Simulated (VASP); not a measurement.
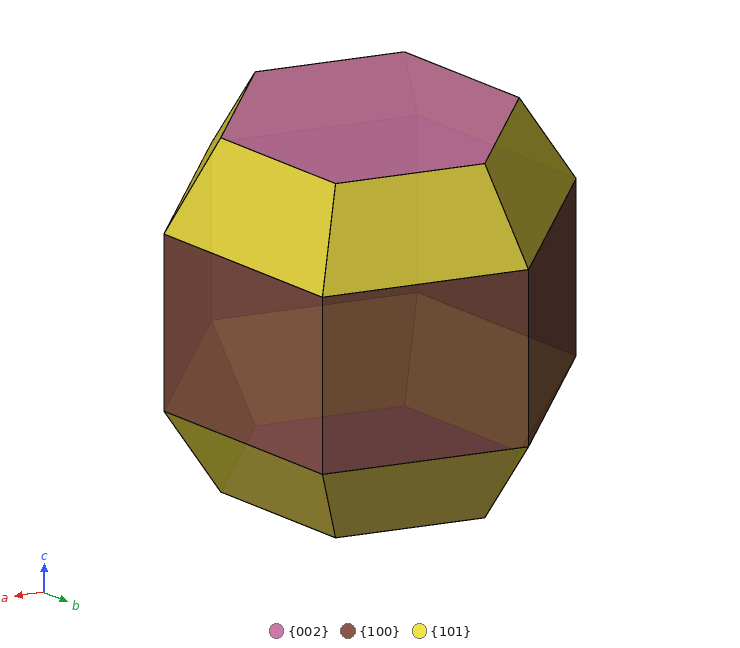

GaP, space group P6_3mc (No. 186), a = 3.842 Å, b = 3.842 Å, c = 6.333 Å, α = 90.00°, β = 90.00°, γ = 120.00°. Crystal habit computed by the BFDH rule (growth rate of a face proportional to 1/d, systematic absences taken into account). This is a geometric estimate, not an energy calculation. Origin: a cell listed in the Materials Project, as set up for an electronic-structure calculation. Forms under 0.4 % of the area are left out. Forms are taken in the Laue class: a face and its opposite count as one form.

**How many faces does the whole crystal have, by form?**

20 faces: 6 of {100}, 12 of {101} and 2 of {002}.

**Why is the form written {002} rather than {001}?**

The reflection 001 is extinguished by the screw axis (and also by a glide plane) of P6_3mc: equivalent layers repeat every d/2 = 3.166 Å, and the rule uses that shorter spacing.

**Describe the habit.**

It is roughly equant (blocky). Widths along a, b and c stand as 1.00 : 1.00 : 0.91.

**List the forms with their spacings and shares.**

| form | faces | d (Å) | share of area (%) |
| --- | --- | --- | --- |
| {100} | 6 | 3.327 | 40.4 |
| {101} | 12 | 2.945 | 39.4 |
| {002} | 2 | 3.166 | 20.2 |

Cost: the PBEsol single point behind this (4 atoms in its input) needed 34 s (wall time) on one MPI rank of Intel Xeon 6975P-C (Granite Rapids). Launch command: `mpirun -np 1 vasp_std > vasp.out`. The host was shared with other jobs, which can slow a run.
